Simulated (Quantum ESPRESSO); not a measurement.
**Energy of InSe along an even scaling of the cell**

System: InSe (P-6m2, 8 atoms in the cell).
Method: Kohn-Sham DFT of a periodic cell, LDA, GBRV 1.5 LDA, no spin polarisation (Quantum ESPRESSO 7.5).

The 7 runs differ only in the geometry, by an even scaling of the cell at fixed fractional positions. The structure derives from a Materials Project entry.

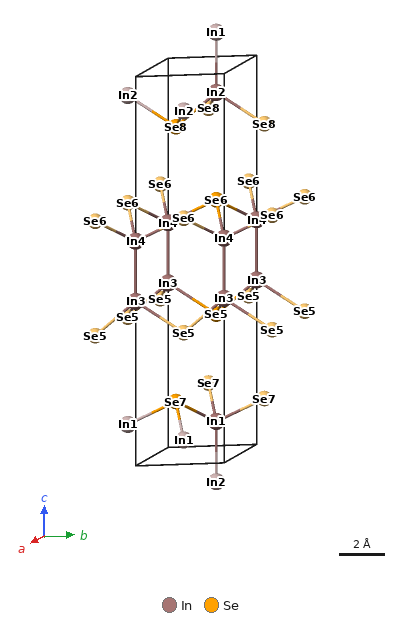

Figure 1. The structure of run 4 (ball-and-stick view of the cell of the calculation, seen slightly off an axis; neighbours outside the cell are drawn fainter; atoms are numbered from 1 in the order of the input). An atom can appear more than once, as a periodic image.

## Input of run 4
```
&CONTROL
  calculation = 'scf'
  prefix = 'pwscf'
  outdir = './tmp'
  pseudo_dir = './pseudo'
  tprnfor = .true.
  tstress = .true.
  disk_io = 'nowf'
/
&SYSTEM
  ibrav = 0
  nat = 8
  ntyp = 2
  ecutwfc = 56
  ecutrho = 448
  nbnd = 50
  occupations = 'smearing'
  smearing = 'fd'
  degauss = 0.00367493
/
&ELECTRONS
  conv_thr = 1.6d-09
  electron_maxstep = 120
  mixing_beta = 0.5
/
ATOMIC_SPECIES
In   114.8180 in_lda_v1.4.uspp.F.UPF
Se    78.9710 se_lda_v1.uspp.F.UPF
CELL_PARAMETERS angstrom
   4.0473293151    0.0000000000    0.0000000000
  -2.0236646576    3.5050900044    0.0000000000
   0.0000000000    0.0000000000   18.0520649100
ATOMIC_POSITIONS crystal
In     0.3333333333    0.6666666667    0.0773904900
In     0.3333333333    0.6666666667    0.9226095100
In     0.0000000000    0.0000000000    0.4226063200
In     0.0000000000    0.0000000000    0.5773936800
Se     0.3333333333    0.6666666667    0.3529842800
Se     0.3333333333    0.6666666667    0.6470157200
Se     0.6666666667    0.3333333333    0.1469999300
Se     0.6666666667    0.3333333333    0.8530000700
K_POINTS automatic
6 6 1 0 0 0
```

Command:
```bash
OMP_NUM_THREADS=1 mpirun -n 2 pw.x -nk 2 -in pw.in > pw.out
```

Run 6 differs from it as follows:
```diff
-   4.0473293151    0.0000000000    0.0000000000
-  -2.0236646576    3.5050900044    0.0000000000
-   0.0000000000    0.0000000000   18.0520649100
+   4.1005897560    0.0000000000    0.0000000000
+  -2.0502948780    3.5512148992    0.0000000000
+   0.0000000000    0.0000000000   18.2896193219
```

## Results, with one run withheld

```csv
run,volume per atom (Å³),"free energy per atom, from the lowest run given (meV)",pressure (GPa),gap on the mesh (eV)
1,30.091,0.13,0.47,0.64
2,30.731,0.00,−0.60,0.58
3,31.371,3.89,−1.55,0.53
4,32.011,11.35,−2.38,0.48
5,32.652,21.95,−3.12,0.44
6,33.292,?,?,?
7,33.932,51.21,−4.36,0.36
```

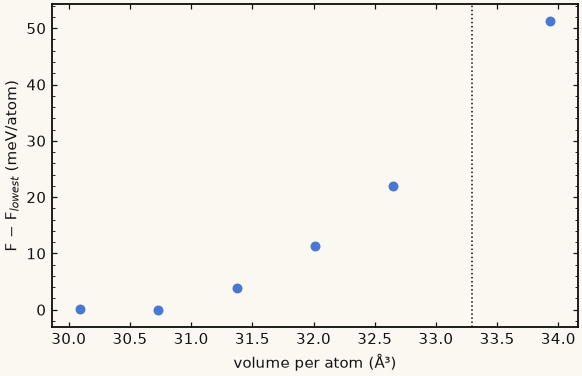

Figure 2. Free energy per atom of the runs given; the dotted line marks run 6.

What should run 6 give?

A cubic polynomial in V^(−2/3) (the Birch–Murnaghan form), fitted to the 6 runs given, misses them by at most 0.01 meV per atom. With x = V^(−2/3) − 0.09972 Å⁻², it reads F = 7.9742 − 5823.2 x + 9.9295e+05 x² + 3.861e+06 x³ (meV per atom). At run 6 it gives 35.35 meV per atom, and the run itself gives 35.35. The slope of the fit gives a pressure −dF/dV of −3.67 GPa there, and the run prints −3.78 GPa. The two needn't agree exactly: the fit is approximate, and the printed stress carries an error of its own. The fit has its minimum at 30.427 Å³ per atom, where V d²F/dV² gives 50.6 GPa. Cell shape and fractional positions are held, so this is the stiffness under even scaling; the relaxed bulk modulus wasn't computed and can be far lower in a crystal of layers, chains or molecules like this one. The gap on the mesh goes, without turning, from 0.64 eV in run 1 to 0.36 eV in run 7; run 6 has 0.40 eV. These are gaps of this functional on this mesh, which can miss the band edges; they aren't the measured gap.

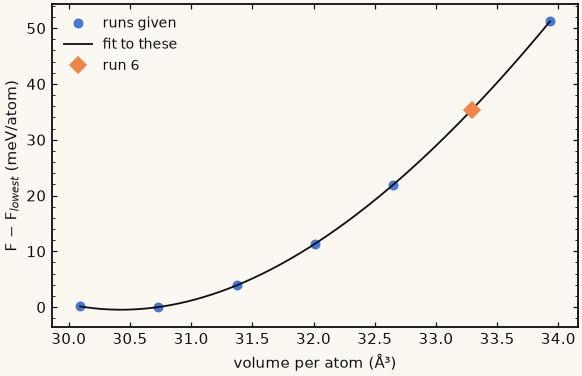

Figure 3. The fit and the withheld run.

## Some lines of the output (run 6)
```
[...]
     total energy              =    -705.39063503 Ry
     total energy              =    -705.45880894 Ry
     total energy              =    -705.46068332 Ry
     total energy              =    -705.46079020 Ry
     total energy              =    -705.46082151 Ry
     total energy              =    -705.46082298 Ry
     total energy              =    -705.46082356 Ry
     total energy              =    -705.46082362 Ry
     total energy              =    -705.46082363 Ry
     the Fermi energy is     4.5150 ev
!    total energy              =    -705.46082363 Ry
     The total energy is F=E-TS. E is the sum of the following terms:
     Computing stress (Cartesian axis) and pressure
          total   stress  (Ry/bohr**3)                   (kbar)     P=      -37.78
```

Notes: Points of doubt noted for this run: coarse mesh.

Run times: 7 timed runs behind this (LDA single point; inputs of 8 atoms) needed 92 s to 1.9 min of wall time each (median 1.8 min), on 2 MPI ranks of Arm Neoverse V1. The hosts were shared with other jobs, which can slow a run.
